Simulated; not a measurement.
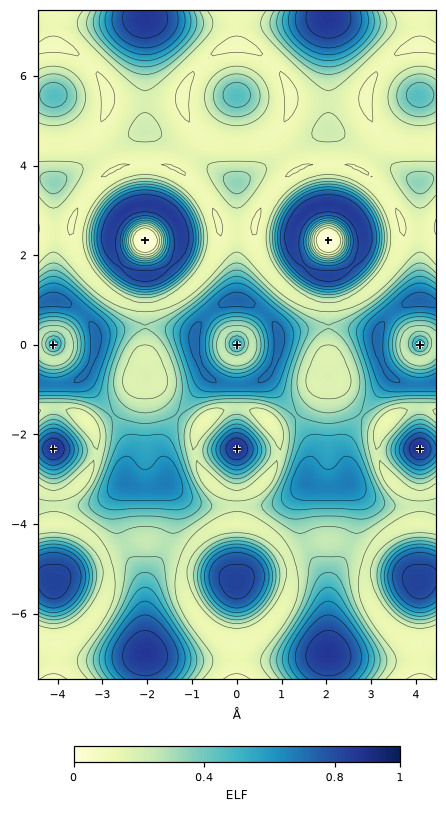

The ELF on a plane through atoms (crosses mark nuclei in the plane).

Computed with an electronic-structure code, DFT PBE, scalar-relativistic, plane waves, PAW.

Candidates:
A. GdAlGa, a = 4.49 Å, b = 4.49 Å, c = 3.60 Å, α = 90.00°, β = 90.00°, γ = 120.00°. Space group P-6m2; a structure from a database of computed crystals, not necessarily the ambient phase; spin-polarised.
B. LaFeSi, a = 8.19 Å, b = 8.19 Å, c = 9.24 Å, α = 116.31°, β = 116.31°, γ = 90.00°. Space group P4/nmm; a structure from a database of computed crystals, not necessarily the ambient phase; computed without spin polarisation.
C. La3Si4Ni4, a = 5.89 Å, b = 5.89 Å, c = 12.19 Å, α = 89.75°, β = 76.03°, γ = 88.96°. Space group Immm; a structure from a database of computed crystals, not necessarily the ambient phase; computed without spin polarisation.

> Which system is this?

Candidate B: LaFeSi on the (101) plane of the calculation cell, which holds Fe, La and Si. Fe–Si (2.33 Å): the ELF peaks at about 0.70 in the valence shell of Si, 0.9 Å from its nucleus, and is about 0.45 at the midpoint. La–Si (3.10 Å): the ELF peaks at about 0.70 in the valence shell of Si, 1.0 Å from its nucleus, and drops to about 0.15 between the two atoms.

Wall-clock times: PBE single point (2 runs, 22 to 24 atoms), 6 to 19 s each; PBE cell relaxation (3 atoms), 52 s. They ran on 8 threads of AMD EPYC 7R43 (Zen 3) or Intel Xeon Platinum 8175M (Skylake/Cascade Lake). This isn't a like-for-like benchmark. The hosts were shared with other jobs. The program was a development build.
